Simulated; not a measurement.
## Li2SiF6: field-gradient calculation (part 1 of 2)

Li2SiF6 (P321, 27 atoms in the cell), computed with DFT, PBE, plane waves, PAW, no spin polarisation.

The structure derives from a Materials Project entry. Figures and captions count atoms from 1; the log counts them from 0 in places.

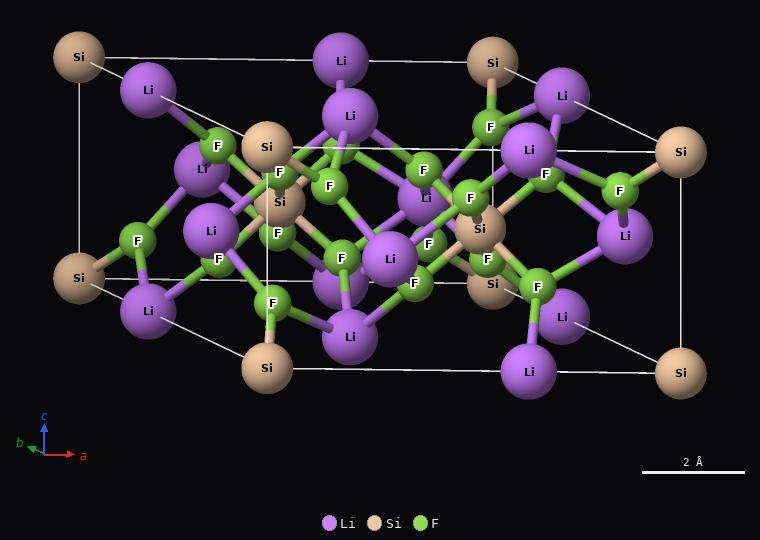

Figure 1. The structure as given in the input (ball-and-stick view of the cell of the calculation, seen slightly off an axis). Near neighbours in the crystal (not all of them lie inside the picture): Li has 6 F at 1.91 to 2.12 Å; Si has 6 F at 1.69 to 1.70 Å; F has 2 Li at 1.91 to 2.12 Å and 1 Si at 1.69 to 1.70 Å.

## Summary

| quantity | value |
| --- | --- |
| outcome | converged |
| space group (tolerance 0.01 Å) | P321 (150) |
| electrons treated | 156 |
| free energy | −17720.1145 eV |
| Fermi energy | 5.554 eV |
| gap on the k-point mesh | 8.67 eV |
| pressure | 5.97 GPa |
| field gradient V_zz (10²¹ V/m²) | Li −0.0273, Li −0.0273, Li −0.0273, Li 0.0396, Li 0.0396, Li 0.0396, Si 0.19, Si 0.17 (the first 8 of 27 sites) |
| largest force (length of the vector) | 0.252 eV/Å |
| hardware | 1 thread of an x86-64 CPU, shared host |
| wall time | 40 s |
| peak memory | 0.74 GiB |

## Notes

Settings noted for this run: basis.xc_grid = 3. The cell is under a pressure of 6.0 GPa at this level, so it is not at its volume of zero pressure.

## The input
```yaml
crystal:
  lattice:
    - [8.1289797338, 0.0, 0.0]
    - [-4.0644898669, 7.0399029563, 0.0]
    - [0.0, 0.0, 4.4729844619]
  atoms:
    - { symbol: Li, position: [0.29735916, 0.0, 0.5] }
    - { symbol: Li, position: [0.70264084, 0.70264084, 0.5] }
    - { symbol: Li, position: [0.0, 0.29735916, 0.5] }
    - { symbol: Li, position: [0.63241697, 0.0, 0.0] }
    - { symbol: Li, position: [0.36758303, 0.36758303, 0.0] }
    - { symbol: Li, position: [0.0, 0.63241697, 0.0] }
    - { symbol: Si, position: [0.0, 0.0, 0.0] }
    - { symbol: Si, position: [0.6666666667, 0.3333333333, 0.51185853] }
    - { symbol: Si, position: [0.3333333333, 0.6666666667, 0.48814147] }
    - { symbol: F, position: [0.90526307, 0.80186998, 0.78502004] }
    - { symbol: F, position: [0.89660691, 0.09473693, 0.78502004] }
    - { symbol: F, position: [0.19813002, 0.10339309, 0.78502004] }
    - { symbol: F, position: [0.09473693, 0.89660691, 0.21497996] }
    - { symbol: F, position: [0.80186998, 0.90526307, 0.21497996] }
    - { symbol: F, position: [0.10339309, 0.19813002, 0.21497996] }
    - { symbol: F, position: [0.58209589, 0.44624347, 0.7282062] }
    - { symbol: F, position: [0.86414758, 0.41790411, 0.7282062] }
    - { symbol: F, position: [0.55375653, 0.13585242, 0.7282062] }
    - { symbol: F, position: [0.41790411, 0.86414758, 0.2717938] }
    - { symbol: F, position: [0.44624347, 0.58209589, 0.2717938] }
    - { symbol: F, position: [0.13585242, 0.55375653, 0.2717938] }
    - { symbol: F, position: [0.2249205, 0.75648904, 0.70409677] }
    - { symbol: F, position: [0.53156854, 0.7750795, 0.70409677] }
    - { symbol: F, position: [0.24351096, 0.46843146, 0.70409677] }
    - { symbol: F, position: [0.7750795, 0.53156854, 0.29590323] }
    - { symbol: F, position: [0.75648904, 0.2249205, 0.29590323] }
    - { symbol: F, position: [0.46843146, 0.24351096, 0.29590323] }
kpoints:
  mp_grid: { grid: [3, 3, 5] }
scf:
  occupations: { method: fermi_dirac, width: 0.02 }
hamiltonian:
  xc: pbe
  pseudopotentials: { kind: paw }
output:
  forces: true
  stress: true
  populations: true
  efg: { quadrupole_moments_barn: { Li: -0.0401 }, contact_densities: true }
  write_density: true
  write_potential: true
  elf: true
  volumetric_format: npy
basis:
  xc_grid: 3
```

Launched with:
```bash
dft run input.yaml --threads 1 --pin off --max-ram 2560MiB --backend cpu --events-out ev --progress --plain --runs-dir out
```

## The program's output
```
Engine: dft, x86_64-unknown-linux-gnu
Pseudopotentials: kind: paw
Pseudopotential: Li, paw, valence charge 3, recommended cutoff 420 eV (normal), Li.paw
Pseudopotential: Si, paw, valence charge 4, recommended cutoff 420 eV (normal), Si.paw
Pseudopotential: F, paw, valence charge 7, recommended cutoff 420 eV (normal), F.paw
Functional definition: PBE
  parameter kappa = 0.804
  parameter beta = 0.06672455060314922
  exchange = pbe_x(kappa = kappa, mu = beta*pi^2/3)
  correlation = pbe_c(beta = beta)
Crystal: 27 atoms, lattice volume = 255.977 Å³
Basis set: ecut = 420 eV, 5049 PW (Γ), exchange–correlation on 180×180×90 points (27 copies of the dense FFT grid, shifted against one another)
Bands: 105, of which v1, the nominal top of the filled ones, is band 78 counted from 1 (77 counted from 0)
Symmetry: 6 space group operations
Space group: P321 (ITA 150), of the structure as read, at distance tolerance 6.3e-5 Å
k-points: 11 of 45 (time reversal used)
Non-local potential: Li, projectors of the file, l = 0: 3, l = 1: 2, l = 2: 1
Non-local potential: Si, projectors of the file, l = 0: 2, l = 1: 2, l = 2: 2
Non-local potential: F, projectors of the file, l = 0: 2, l = 1: 2, l = 2: 1
PAW form: soft (Blöchl's): semilocal exchange-correlation on the pseudo side does not see the compensation charge
PAW one-centre angular grid: Li, 110 points (default); XC on 64 Gauss nodes
PAW one-centre angular grid: Si, 110 points (default); XC on 64 Gauss nodes
PAW one-centre angular grid: F, 110 points (default); XC on 64 Gauss nodes
Initial density: superposition of atomic densities (neutral atoms: chi_scale 0, normalization atom), corrected by the library's trained network
Initial wavefunctions: pseudopotential atomic-orbital guess
Functional: x = pbe(κ = 0.804, μ = 0.2195149727645171), c = pbe(β = 0.06672455060314922)
SCF iter   1: F=—  HF=-17720.112619 eV  |F-HF|=—  |Δ(HF+E_count)|=         —  Δρ=1.34e-3  dr2=2.51e-3  ethr=1.77e-3  ⟨swp⟩=6.3  Hψ=5255  notcnv=0  defer=115
preconditioner: auto → Resta (q_TF=auto, 2.512 Å⁻¹)  ε∞=2.7  [insulator: Δε(μ)=8.655 eV  Ē_g=21.207 eV  σ=0.020 eV  W_gap=1.00  n_scr=68 (ndim 8)  ℏωp=27.9 eV  f_vac=0.055  D(μ)=0.00/eV (n_scr^D=0)  ε∞_Penn≈2.7]
SCF iter   2: F=—  HF=-17720.113720 eV  |F-HF|=—  |Δ(HF+E_count)|=   1.10e-3  Δρ=7.08e-4  dr2=1.03e-3  ethr=1.61e-6  ⟨swp⟩=2.1  Hψ=1921  notcnv=0  defer=216
SCF iter   3: F=—  HF=-17720.114362 eV  |F-HF|=—  |Δ(HF+E_count)|=   6.42e-4  Δρ=5.22e-4  dr2=4.18e-4  ethr=6.63e-7  ⟨swp⟩=2.0  Hψ=1792  notcnv=0  defer=216
SCF iter   4: F=—  HF=-17720.114236 eV  |F-HF|=—  |Δ(HF+E_count)|=   1.26e-4  Δρ=1.19e-4  dr2=2.93e-5  ethr=2.68e-7  ⟨swp⟩=2.0  Hψ=1602  notcnv=0  defer=216
SCF iter   5: F=—  HF=-17720.114469 eV  |F-HF|=—  |Δ(HF+E_count)|=   2.33e-4  Δρ=3.26e-5  dr2=2.95e-6  ethr=1.88e-8  ⟨swp⟩=2.7  Hψ=1683  notcnv=0  defer=216
SCF iter   6: F=—  HF=-17720.114470 eV  |F-HF|=—  |Δ(HF+E_count)|=   7.08e-7  Δρ=1.87e-5  dr2=6.20e-7  ethr=1.89e-9  ⟨swp⟩=2.0  Hψ=1525  notcnv=0  defer=216
SCF iter   7: F=—  HF=-17720.114470 eV  |F-HF|=—  |Δ(HF+E_count)|=   6.55e-8  Δρ=8.78e-6  dr2=1.71e-7  ethr=3.97e-10  ⟨swp⟩=2.0  Hψ=1523  notcnv=0  defer=216
SCF iter   8: F=-17720.114470 eV  HF=-17720.114470 eV  |F-HF|=9.46e-11  |Δ(HF+E_count)|=   4.24e-8  Δρ=8.15e-7  dr2=1.43e-9  ethr=6.41e-11  ⟨swp⟩=21.2  Hψ=9586  notcnv=0
SCF 1 converged in 8 iterations: F = -17720.114470 eV  dr2 = 1.43e-9
  greatest PAW one-centre occupation: 1.000 electrons in one spin orbital (limit 2), on the Li atom at site 0 (counted from 0), in its partial waves of l = 0
```

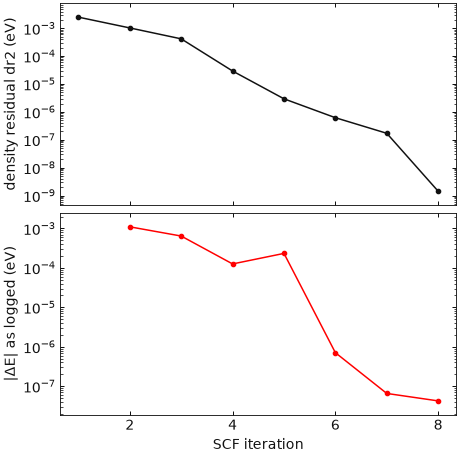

Figure 2. Convergence of the self-consistent field: density residual dr2 and size of the energy change against the SCF iteration. The residual falls at every step.

```
SCF converged after 8 iterations
Free energy (F): -17720.114470 eV
Harris-Foulkes:  -17720.114470 eV  (|F-HF|=9.46e-11)
Internal energy: -17720.114470 eV  (E = F + TS)
E sigma→0 (E₀):  -17720.114470 eV
Fermi energy:    5.554261 eV
--- Per-component energies (eV) ---
  E_band       = -1280.524347
  E_kinetic    = 4027.923909
  E_local      = -11386.759308  (includes V_loc(G=0)·N_el)
  E_nonlocal   = 1188.760453
  E_hartree    = 4127.697483
  E_xc         = -1679.383747
  E_vxc        = -2082.635592  (∫ρ·V_xc dr)
  E_paw        = -5282.269023  (= ΣΔE_a)
  E_vpaw       = -1283.247434  (= ΣTr[D̂ρ^β])
  E_aug_tail   = 0.037405  (compensation charges beyond the density's cutoff)
  E_ewald      = -8716.121642
  E_smearing   = -0.000000  (= −TS)
  E_closure    = -0.000000  (closes the sum)
  Σ components = -17720.114470   (vs F -17720.114470, Δ=0.00e0)
--- Forces (eV/Å), atoms counted from 1 ---
  atom   1  Li     0.00879877    -0.00000000     0.00000000
  atom   2  Li    -0.00439939    -0.00761996    -0.00000000
  atom   3  Li    -0.00439939     0.00761996    -0.00000000
  atom   4  Li    -0.00296463     0.00000000    -0.00000000
  atom   5  Li     0.00148231     0.00256744    -0.00000000
  atom   6  Li     0.00148231    -0.00256744    -0.00000000
  atom   7  Si    -0.00000000     0.00000000    -0.00000000
  atom   8  Si    -0.00000000    -0.00000000    -0.00644654
  atom   9  Si     0.00000000     0.00000000     0.00644654
  atom  10  F      0.02991392    -0.20244104    -0.11584975
  atom  11  F     -0.19027604     0.07531430    -0.11584975
  atom  12  F      0.16036212     0.12712673    -0.11584975
  atom  13  F      0.16036212    -0.12712673     0.11584975
  atom  14  F     -0.19027604    -0.07531430     0.11584975
  atom  15  F      0.02991392     0.20244104     0.11584975
  atom  16  F     -0.14474542     0.10943674     0.16874484
  atom  17  F      0.16714771     0.07063485     0.16874484
  atom  18  F     -0.02240228    -0.18007158     0.16874484
  atom  19  F     -0.02240228     0.18007158    -0.16874484
  atom  20  F      0.16714771    -0.07063485    -0.16874484
  atom  21  F     -0.14474542    -0.10943674    -0.16874484
  atom  22  F     -0.16669920     0.09447676     0.16314427
  atom  23  F      0.16516887     0.09712737     0.16314427
  atom  24  F      0.00153033    -0.19160412     0.16314427
  atom  25  F      0.00153033     0.19160412    -0.16314427
  atom  26  F      0.16516887    -0.09712737    -0.16314427
  atom  27  F     -0.16669920    -0.09447676    -0.16314427
  max |Σ_I F_I| component: 8.33e-17 eV/Å
--- Stress (GPa, compression-positive) ---
        5.986227       0.000000       0.000000
        0.000000       5.986227       0.000000
        0.000000       0.000000       5.923519
  P = ⅓ Tr σ = 5.9653 GPa (59.653 kbar)
--- PAW observables at the nuclei: V_zz in 10²¹ V/m², potentials from the cell's mean, atoms counted from 1 ---
  atom   1  Li V_zz =    -0.027331   η = 0.2357   by run symmetry: allowed   C_q = +0.0265 MHz
            electrostatic potential = -167.594593 V   contact ρ = 94.471374 e/Å³
  atom   2  Li V_zz =    -0.027331   η = 0.2357   by run symmetry: allowed   C_q = +0.0265 MHz
            electrostatic potential = -167.594593 V   contact ρ = 94.471373 e/Å³
  atom   3  Li V_zz =    -0.027331   η = 0.2357   by run symmetry: allowed   C_q = +0.0265 MHz
            electrostatic potential = -167.594593 V   contact ρ = 94.471373 e/Å³
  atom   4  Li V_zz =    +0.039594   η = 0.9717   by run symmetry: allowed   C_q = -0.0384 MHz
            electrostatic potential = -167.297743 V   contact ρ = 94.375543 e/Å³
  atom   5  Li V_zz =    +0.039594   η = 0.9717   by run symmetry: allowed   C_q = -0.0384 MHz
            electrostatic potential = -167.297743 V   contact ρ = 94.375543 e/Å³
  atom   6  Li V_zz =    +0.039594   η = 0.9717   by run symmetry: allowed   C_q = -0.0384 MHz
            electrostatic potential = -167.297743 V   contact ρ = 94.375543 e/Å³
  atom   7  Si V_zz =    +0.192227   η = 0.0000   by run symmetry: allowed
            electrostatic potential = -1352.872326 V   contact ρ = 12798.652504 e/Å³
  atom   8  Si V_zz =    +0.172428   η = 0.0000   by run symmetry: allowed
            electrostatic potential = -1352.908335 V   contact ρ = 12798.671548 e/Å³
  atom   9  Si V_zz =    +0.172428   η = 0.0000   by run symmetry: allowed
            electrostatic potential = -1352.908335 V   contact ρ = 12798.671548 e/Å³
  atom  10  F  V_zz =   +11.512587   η = 0.2916   by run symmetry: allowed
            electrostatic potential = -735.095721 V   contact ρ = 3126.290038 e/Å³
  atom  11  F  V_zz =   +11.512587   η = 0.2916   by run symmetry: allowed
            electrostatic potential = -735.095721 V   contact ρ = 3126.290038 e/Å³
  atom  12  F  V_zz =   +11.512587   η = 0.2916   by run symmetry: allowed
            electrostatic potential = -735.095721 V   contact ρ = 3126.290038 e/Å³
  atom  13  F  V_zz =   +11.512587   η = 0.2916   by run symmetry: allowed
            electrostatic potential = -735.095721 V   contact ρ = 3126.290038 e/Å³
  atom  14  F  V_zz =   +11.512587   η = 0.2916   by run symmetry: allowed
            electrostatic potential = -735.095721 V   contact ρ = 3126.290038 e/Å³
  atom  15  F  V_zz =   +11.512587   η = 0.2916   by run symmetry: allowed
            electrostatic potential = -735.095721 V   contact ρ = 3126.290038 e/Å³
  atom  16  F  V_zz =   +11.908973   η = 0.3034   by run symmetry: allowed
            electrostatic potential = -735.203456 V   contact ρ = 3126.289284 e/Å³
  atom  17  F  V_zz =   +11.908973   η = 0.3034   by run symmetry: allowed
            electrostatic potential = -735.203456 V   contact ρ = 3126.289284 e/Å³
  atom  18  F  V_zz =   +11.908973   η = 0.3034   by run symmetry: allowed
            electrostatic potential = -735.203456 V   contact ρ = 3126.289284 e/Å³
  atom  19  F  V_zz =   +11.908973   η = 0.3034   by run symmetry: allowed
            electrostatic potential = -735.203456 V   contact ρ = 3126.289284 e/Å³
  atom  20  F  V_zz =   +11.908973   η = 0.3034   by run symmetry: allowed
            electrostatic potential = -735.203456 V   contact ρ = 3126.289284 e/Å³
  atom  21  F  V_zz =   +11.908973   η = 0.3034   by run symmetry: allowed
            electrostatic potential = -735.203456 V   contact ρ = 3126.289284 e/Å³
  atom  22  F  V_zz =   +11.692041   η = 0.3164   by run symmetry: allowed
            electrostatic potential = -735.195109 V   contact ρ = 3126.359391 e/Å³
  atom  23  F  V_zz =   +11.692041   η = 0.3164   by run symmetry: allowed
            electrostatic potential = -735.195109 V   contact ρ = 3126.359391 e/Å³
  atom  24  F  V_zz =   +11.692041   η = 0.3164   by run symmetry: allowed
            electrostatic potential = -735.195109 V   contact ρ = 3126.359391 e/Å³
  atom  25  F  V_zz =   +11.692041   η = 0.3164   by run symmetry: allowed
            electrostatic potential = -735.195109 V   contact ρ = 3126.359391 e/Å³
  atom  26  F  V_zz =   +11.692041   η = 0.3164   by run symmetry: allowed
            electrostatic potential = -735.195109 V   contact ρ = 3126.359391 e/Å³
  atom  27  F  V_zz =   +11.692041   η = 0.3164   by run symmetry: allowed
            electrostatic potential = -735.195109 V   contact ρ = 3126.359391 e/Å³
--- Band table (eV; the first three rows and the last of 11) ---
```
